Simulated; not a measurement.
**Run report: PtB$_{4}$As$_{4}$, geometry relaxation (part 1 of 3)**

The run: geometry relaxation of PtB$_{4}$As$_{4}$ (slab, 9 atoms in the cell). Method and program: DFT r2SCAN, scalar-relativistic, plane waves, PAW, spin-polarised.

The structure derives from an entry of the Crystallography Open Database. The input holds or restrains some coordinates. It belongs to a series of runs on one base structure; here: Pt put at a hollow B-B site.

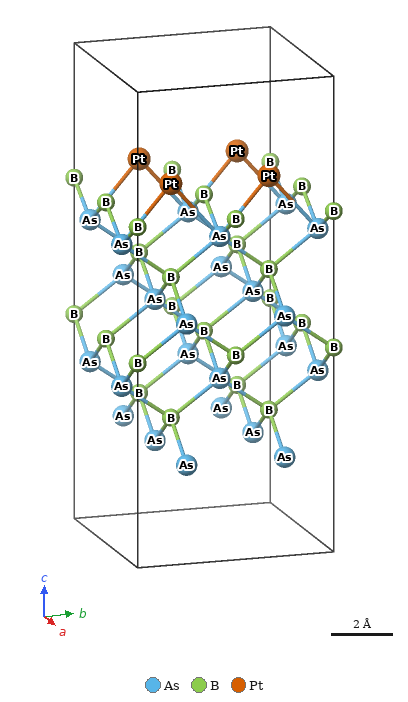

Figure 1. The starting structure (ball-and-stick view of the 2 × 2 repeat of the cell, with the vacuum cut short, seen slightly off an axis). An atom can appear more than once, as a periodic image.

### Input file
```yaml
crystal:
  lattice:
    - [3.382681739, 0.0, 0.0]
    - [0.0, 3.382681739, 0.0]
    - [0.0, 0.0, 27.3717101868]
  atoms:
    - { symbol: As, position: [0.0, 0.5, 0.3105396024] }
    - { symbol: B, position: [0.5, 0.5, 0.3542328386] }
    - { symbol: As, position: [0.5, 0.0, 0.3979260748] }
    - { symbol: B, position: [0.0, 0.0, 0.441619311] }
    - { symbol: As, position: [0.0, 0.5, 0.4854859979] }
    - { symbol: B, position: [0.5, 0.5, 0.5284106426] }
    - { symbol: As, position: [0.5, 0.0, 0.5737804645] }
    - { symbol: B, position: [0.0, 0.0, 0.6105983362] }
    - { symbol: Pt, position: [0.5, 0.5, 0.6442096814], spin: 2.0 }
basis:
  ecutwfc: 500
kpoints:
  mp_grid: { grid: [8, 8, 1] }
hamiltonian:
  xc: r2scan
scf:
  occupations: { method: gaussian, width: 0.05 }
output:
  forces: true
  eigenvalues: true
  populations: true
  write_density: true
  write_potential: true
  elf: true
  volumetric_format: npy
magnetization:
  spin_polarized: true
relax:
  adjacent_minimum: "off"
  f_tol: 0.03
  max_steps: 70
  constraints: [{ sites: [0, 1, 2, 3] }]
efield:
  axis: 3
  dipole_correction: true
  ramp_width: 0.04
```

Launched with:
```bash
dft run input.yaml --threads 2 --pin off --max-ram 5120MiB --backend cpu --events-out ev --progress --plain --runs-dir out
```

### Output
```
Engine: dft, x86_64-unknown-linux-gnu
Pseudopotentials: kind: paw
Pseudopotential: As, paw, valence charge 15, recommended cutoff 500 eV (meta_gga), As.paw
Pseudopotential: B, paw, valence charge 3, recommended cutoff 500 eV (meta_gga), B.paw
Pseudopotential: Pt, paw, valence charge 18, recommended cutoff 500 eV (meta_gga), Pt.paw
Functional definition: r2SCAN
  parameter k0 = 0.174
  parameter k1 = 0.065
  parameter a1 = 4.9479
  exchange = r2scan_x(k0 = k0, k1 = k1, a1 = a1)
  correlation = r2scan_c
Crystal: 9 atoms, lattice volume = 313.202 Å³
Basis set: ecut = 500 eV, 7987 PW (Γ), exchange–correlation on 100×100×800 points (64 copies of the dense FFT grid, shifted against one another)
Bands: 56, of which v1, the nominal top of the filled ones, is band 45 counted from 1 (44 counted from 0)
Symmetry: 4 space group operations
k-points: 25 of 64
Non-local potential: As, projectors of the file, l = 0: 2, l = 1: 2, l = 2: 3, l = 3: 1
Non-local potential: B, projectors of the file, l = 0: 2, l = 1: 2, l = 2: 1
Non-local potential: Pt, projectors of the file, l = 0: 3, l = 1: 2, l = 2: 2, l = 3: 1
PAW form: soft (Blöchl's): semilocal exchange-correlation on the pseudo side does not see the compensation charge
PAW frozen core: As, regenerated for the run's functional (the file was generated under x = pbe(κ = 0.804, μ = 0.2195149727645171), c = pbe(β = 0.06672455060314922))
PAW frozen core: B, regenerated for the run's functional (the file was generated under x = pbe(κ = 0.804, μ = 0.2195149727645171), c = pbe(β = 0.06672455060314922))
PAW frozen core: Pt, regenerated for the run's functional (the file was generated under x = pbe(κ = 0.804, μ = 0.2195149727645171), c = pbe(β = 0.06672455060314922))
PAW one-centre angular grid: As, 590 points (default); XC on 160 Gauss nodes
PAW one-centre angular grid: B, 302 points (default); XC on 160 Gauss nodes
PAW one-centre angular grid: Pt, 590 points (default); XC on 160 Gauss nodes
Initial density: superposition of atomic densities (neutral atoms: chi_scale 0, normalization atom)
Starting moments: Σ|m| = 2 μB on 1 of 9 sites
Initial wavefunctions: pseudopotential atomic-orbital guess
Functional: x = r2scan, c = r2scan; τ floored in thin density (d = 2e-4 eV/Å³)
SCF iter   1: F=—  HF=-32618.240675 eV  |F-HF|=—  |Δ(HF+E_count)|=         —  Δρ=2.51e-2 (↑2.51e-2 ↓2.10e-2)  dr2=1.32e1  dr2_τ=2.14e-1  dr2_m=1.58e-1  M=0.844 μB ∫|m|=0.884 μB  β_m=0.52  ethr=3.10e-3  p=0.000 e·Å  D=3.22e-9 V/Å  ΔV_dip=-0.00 eV  dr2_dipole=1.95e0  V_vac-E_F(+/−)=6.64/6.64 eV  ⟨swp⟩=7.3  Hψ=11420  notcnv=0  defer=13
Mixer restart at iter 1: flushing history
efield: sawtooth ramp at fractional position 0.9574 (placed from the atoms, in the widest stretch of the axis that holds none; the zero of the levels goes with the place), width 0.0400; the density the first Hamiltonian is built on has a dipole p = 0.000 e·Å; the dipole correction subtracts the counter field D = 3.22e-9 V/Å, which shifts the + side's vacuum level by -0.00 eV against the − side's; the planar-averaged density in the ramp window peaks in size at 1.2e-6 e/Å³
preconditioner: auto → LDOS  [metal: Δε(μ)=0.038 eV  Ē_g=9.919 eV  σ=0.050 eV  W_gap=0.40  n_scr=62 (ndim 8)  ℏωp=13.6 eV  f_vac=0.545  D(μ)=1.90/eV (n_scr^D=8)]
spin=Collinear: LDOS preconditioning applied to the charge; magnetization (m = ρ↑ − ρ↓) channel mixes plain (no charge-response kernel on spin).
SCF iter   2: F=—  HF=-32617.390452 eV  |F-HF|=—  |Δ(HF+E_count)|=   8.50e-1  Δρ=1.49e-2 (↑1.49e-2 ↓1.21e-2)  dr2=3.15e0  dr2_τ=9.64e-3  dr2_m=6.99e-2  M=0.727 μB ∫|m|=0.773 μB  β_m=0.81  ethr=3.10e-3  p=0.021 e·Å  D=1.20e-2 V/Å  ΔV_dip=-0.33 eV  dr2_dipole=1.77e-1  V_vac-E_F(+/−)=6.15/6.48 eV  ⟨swp⟩=3.0  Hψ=4670  notcnv=0  defer=203  κ⁻¹=1.0e0(r=1)
SCF iter   3: F=—  HF=-32617.418698 eV  |F-HF|=—  |Δ(HF+E_count)|=   2.82e-2  Δρ=6.29e-3 (↑6.29e-3 ↓6.00e-3)  dr2=1.40e0  dr2_τ=2.16e-3  dr2_m=8.15e-3  M=0.491 μB ∫|m|=0.567 μB  β_m=0.80  ethr=3.10e-3  p=0.036 e·Å  D=2.11e-2 V/Å  ΔV_dip=-0.58 eV  dr2_dipole=3.48e-1  V_vac-E_F(+/−)=5.68/6.26 eV  ⟨swp⟩=2.5  Hψ=3656  notcnv=0  defer=220  κ⁻¹=3.1e-2(r=2)
SCF iter   4: F=—  HF=-32617.423780 eV  |F-HF|=—  |Δ(HF+E_count)|=   5.08e-3  Δρ=5.78e-3 (↑5.78e-3 ↓5.48e-3)  dr2=1.09e0  dr2_τ=1.62e-3  dr2_m=5.58e-3  M=0.503 μB ∫|m|=0.571 μB  β_m=0.30  ethr=1.56e-3  p=0.037 e·Å  D=2.14e-2 V/Å  ΔV_dip=-0.59 eV  dr2_dipole=2.61e-1  V_vac-E_F(+/−)=5.70/6.28 eV  ⟨swp⟩=1.1  Hψ=3102  notcnv=0  defer=214  κ⁻¹=2.0e-3(r=3)
SCF iter   5: F=—  HF=-32617.467561 eV  |F-HF|=—  |Δ(HF+E_count)|=   4.38e-2  Δρ=1.98e-3 (↑1.98e-3 ↓1.83e-3)  dr2=7.40e-2  dr2_τ=6.62e-4  dr2_m=1.14e-3  M=0.425 μB ∫|m|=0.469 μB  β_m=1.00  ethr=1.21e-3  p=0.039 e·Å  D=2.26e-2 V/Å  ΔV_dip=-0.62 eV  dr2_dipole=1.21e-4  V_vac-E_F(+/−)=5.68/6.30 eV  ⟨swp⟩=2.6  Hψ=3585  notcnv=0  defer=217  κ⁻¹=2.7e-4(r=4)
SCF iter   6: F=—  HF=-32617.503086 eV  |F-HF|=—  |Δ(HF+E_count)|=         —  Δρ=1.71e-3 (↑1.48e-3 ↓1.71e-3)  dr2=3.29e-2  dr2_τ=5.42e-4  dr2_m=3.76e-3  M=0.328 μB ∫|m|=0.354 μB  β_m=1.00  ethr=8.22e-5  p=0.038 e·Å  D=2.18e-2 V/Å  ΔV_dip=-0.60 eV  dr2_dipole=1.07e-3  V_vac-E_F(+/−)=5.64/6.23 eV  ⟨swp⟩=2.3  Hψ=4588  notcnv=0  defer=202  κ⁻¹=2.7e-4(r=4)
SCF iter   7: F=—  HF=-32617.502168 eV  |F-HF|=—  |Δ(HF+E_count)|=   9.17e-4  Δρ=9.12e-4 (↑8.46e-4 ↓9.12e-4)  dr2=2.06e-2  dr2_τ=7.41e-5  dr2_m=4.03e-4  M=0.302 μB ∫|m|=0.318 μB  β_m=1.00  ethr=3.66e-5  p=0.036 e·Å  D=2.08e-2 V/Å  ΔV_dip=-0.57 eV  dr2_dipole=1.73e-4  V_vac-E_F(+/−)=5.63/6.20 eV  ⟨swp⟩=1.5  Hψ=2936  notcnv=0  defer=202  κ⁻¹=2.6e-4(r=5)
SCF iter   8: F=—  HF=-32617.497750 eV  |F-HF|=—  |Δ(HF+E_count)|=   4.42e-3  Δρ=4.67e-4 (↑4.67e-4 ↓4.62e-4)  dr2=5.77e-3  dr2_τ=5.49e-5  dr2_m=3.64e-4  M=0.287 μB ∫|m|=0.297 μB  β_m=1.00  ethr=2.28e-5  p=0.033 e·Å  D=1.89e-2 V/Å  ΔV_dip=-0.52 eV  dr2_dipole=1.58e-3  V_vac-E_F(+/−)=5.61/6.13 eV  ⟨swp⟩=2.0  Hψ=3989  notcnv=0  defer=202  κ⁻¹=4.9e-5(r=6)
SCF iter   9: F=—  HF=-32617.498911 eV  |F-HF|=—  |Δ(HF+E_count)|=   1.16e-3  Δρ=2.84e-4 (↑2.74e-4 ↓2.84e-4)  dr2=9.79e-4  dr2_τ=1.82e-5  dr2_m=1.47e-4  M=0.328 μB ∫|m|=0.337 μB  β_m=1.00  ethr=6.41e-6  p=0.029 e·Å  D=1.69e-2 V/Å  ΔV_dip=-0.46 eV  dr2_dipole=2.08e-4  V_vac-E_F(+/−)=5.63/6.09 eV  ⟨swp⟩=2.0  Hψ=3511  notcnv=0  defer=202  κ⁻¹=7.8e-6(r=7)
SCF iter  10: F=—  HF=-32617.498724 eV  |F-HF|=—  |Δ(HF+E_count)|=   1.87e-4  Δρ=1.64e-4 (↑1.43e-4 ↓1.64e-4)  dr2=1.12e-3  dr2_τ=5.55e-6  dr2_m=3.00e-5  M=0.350 μB ∫|m|=0.363 μB  β_m=1.00  ethr=1.09e-6  p=0.028 e·Å  D=1.59e-2 V/Å  ΔV_dip=-0.44 eV  dr2_dipole=6.81e-4  V_vac-E_F(+/−)=5.63/6.07 eV  ⟨swp⟩=2.2  Hψ=5067  notcnv=0  defer=202  κ⁻¹=7.7e-6(r=8)
SCF iter  11: F=—  HF=-32617.498422 eV  |F-HF|=—  |Δ(HF+E_count)|=   3.02e-4  Δρ=1.10e-4 (↑1.10e-4 ↓1.04e-4)  dr2=1.56e-4  dr2_τ=2.82e-6  dr2_m=2.23e-5  M=0.346 μB ∫|m|=0.360 μB  β_m=1.00  ethr=1.09e-6  p=0.026 e·Å  D=1.53e-2 V/Å  ΔV_dip=-0.42 eV  dr2_dipole=6.70e-5  V_vac-E_F(+/−)=5.63/6.05 eV  ⟨swp⟩=1.7  Hψ=2964  notcnv=0  defer=202  κ⁻¹=3.5e-6(r=8)
SCF iter  12: F=—  HF=-32617.498514 eV  |F-HF|=—  |Δ(HF+E_count)|=   9.18e-5  Δρ=6.36e-5 (↑6.36e-5 ↓6.07e-5)  dr2=9.91e-5  dr2_τ=5.85e-7  dr2_m=6.35e-6  M=0.338 μB ∫|m|=0.351 μB  β_m=1.00  ethr=1.73e-7  p=0.025 e·Å  D=1.47e-2 V/Å  ΔV_dip=-0.40 eV  dr2_dipole=3.09e-5  V_vac-E_F(+/−)=5.63/6.03 eV  ⟨swp⟩=2.2  Hψ=5071  notcnv=0  defer=202  κ⁻¹=6.5e-6(r=8)
SCF iter  13: F=—  HF=-32617.498515 eV  |F-HF|=—  |Δ(HF+E_count)|=   8.73e-7  Δρ=2.34e-5 (↑2.08e-5 ↓2.34e-5)  dr2=5.60e-6  dr2_τ=5.90e-8  dr2_m=2.19e-7  M=0.335 μB ∫|m|=0.348 μB  β_m=1.00  ethr=1.10e-7  p=0.025 e·Å  D=1.47e-2 V/Å  ΔV_dip=-0.40 eV  dr2_dipole=6.62e-8  V_vac-E_F(+/−)=5.63/6.03 eV  ⟨swp⟩=2.0  Hψ=3830  notcnv=0  defer=202  κ⁻¹=1.8e-6(r=8)
SCF iter  14: F=—  HF=-32617.498513 eV  |F-HF|=—  |Δ(HF+E_count)|=   1.96e-6  Δρ=1.35e-5 (↑1.35e-5 ↓1.26e-5)  dr2=1.45e-6  dr2_τ=1.85e-8  dr2_m=1.09e-7  M=0.335 μB ∫|m|=0.347 μB  β_m=1.00  ethr=6.22e-9  p=0.025 e·Å  D=1.46e-2 V/Å  ΔV_dip=-0.40 eV  dr2_dipole=4.19e-9  V_vac-E_F(+/−)=5.63/6.03 eV  ⟨swp⟩=2.0  Hψ=4502  notcnv=0  defer=202  κ⁻¹=4.2e-5(r=8)
SCF iter  15: F=—  HF=-32617.498511 eV  |F-HF|=—  |Δ(HF+E_count)|=   1.85e-6  Δρ=1.26e-5 (↑1.26e-5 ↓1.08e-5)  dr2=4.45e-7  dr2_τ=4.89e-8  dr2_m=3.04e-7  M=0.335 μB ∫|m|=0.348 μB  β_m=1.00  ethr=1.61e-9  p=0.025 e·Å  D=1.45e-2 V/Å  ΔV_dip=-0.40 eV  dr2_dipole=7.54e-8  V_vac-E_F(+/−)=5.63/6.03 eV  ⟨swp⟩=19.0  Hψ=24989  notcnv=0  κ⁻¹=9.5e-6(r=8)
SCF iter  16: F=-32617.498512 eV  HF=-32617.498513 eV  |F-HF|=4.28e-7  |Δ(HF+E_count)|=   1.39e-6  Δρ=2.90e-6 (↑2.55e-6 ↓2.90e-6)  dr2=3.79e-7  dr2_τ=9.98e-10  dr2_m=2.85e-9  M=0.335 μB ∫|m|=0.348 μB  ethr=4.94e-10  p=0.025 e·Å  D=1.45e-2 V/Å  ΔV_dip=-0.40 eV  dr2_dipole=2.07e-7  V_vac-E_F(+/−)=5.63/6.03 eV  ⟨swp⟩=13.0  Hψ=21262  notcnv=0
SCF 1 converged in 16 iterations: F = -32617.498512 eV  dr2 = 3.79e-7
  greatest PAW one-centre occupation: 1.000 electrons in one spin orbital (limit 2), on the Pt atom at site 8 (counted from 0), in its partial waves of l = 0
relax step   1: F+E_penalty+E_count = -32617.49851210 eV  Δ(F+E_penalty+E_count) = +0.000e0 eV  max|allowed force component| = 2.730e0 eV/Å  Δτ_max = 0.0000 Å  (16 SCF iters, dr2 threshold 2.25e-5 eV, accepted)
Initial density: handed on by an earlier stage of this run
Starting moments: Σ|m| = 2 μB on 1 of 9 sites; this step starts from the density that it was given
Initial wavefunctions: those handed on with the density
iter 1 solved again at ethr=2.12e-4 eV; its pass at ethr=3.10e-3 eV (dr2=1.91e-1 eV) is discarded
```

The r2SCAN relaxation behind this (9 atoms in its input) took 4.2 min (wall time) on 2 threads of AMD EPYC 9R45 (Zen 5), with a peak memory of 1.8 GiB. The host was shared, so the time is rough. The program was a development build.
